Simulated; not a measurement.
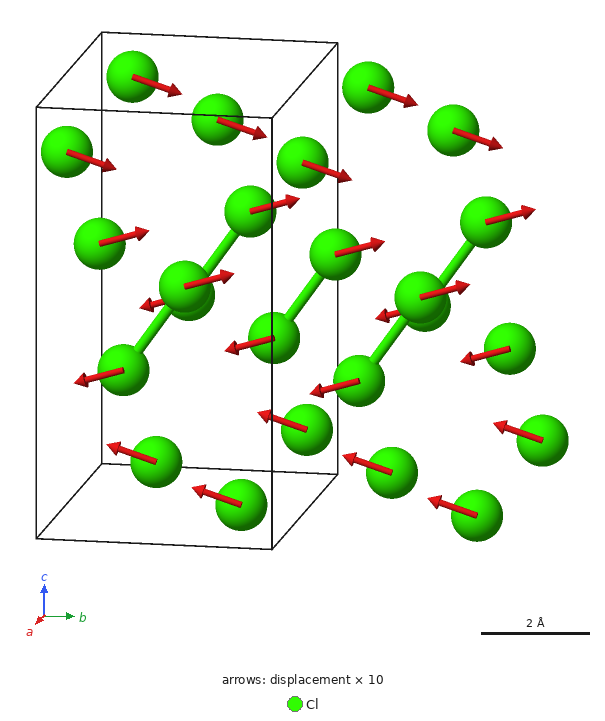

A symmetric starting cell of Cl. The red arrows show how the atoms are displaced (without the part that the change of the cell carries along), magnified 10 times. Besides, the cell is strained by +3.9 % along c, −0.8 % along b, −3.3 % along a (volume −0.3 %). The picture is a ball-and-stick view of the conventional cell (2 times the calculation's cell), repeated 1 × 2 × 1 with one cell outlined, seen slightly off an axis. Lengths and directions refer to the drawn axes.

These are results of DFT r2SCAN, scalar-relativistic, plane waves, PAW, not measurements. (plane-wave cutoff 500 eV; k-point mesh 8 × 8 × 4; occupations gaussian; smearing width 0.02 eV; no spin polarisation)

Describe the displacements and the computed response.

Answer. Atoms are displaced by 0.10 Å relative to the cell. No relaxation follows. The starting cell wasn't computed here and needn't be at equilibrium, so the pressure needn't be due to the change alone. Some distances before and after: Cl–Cl 2.021 → 2.229 Å. The space group stays Cmce (No. 64). The pressure is −5.2 GPa (not all of it need come from the change, since the unchanged cell can be under pressure at this level too). The principal stresses (compression positive) are 0.9 GPa along a, −5.9 GPa along b, −10.7 GPa along c. The largest forces, 2.2 eV/Å, act on 4 Cl atoms of the calculation's cell. The forces mostly point back along the displacements (cosine −0.87).

Cost: the r2SCAN single point behind this (4 atoms in its input) took 15 s (wall time) on one thread (processor not recorded). The command was `dft run input.yaml --threads 1 --pin off --max-ram 1331MiB --backend cpu --events-out ev --progress --plain --runs-dir out`. The program was a development build.
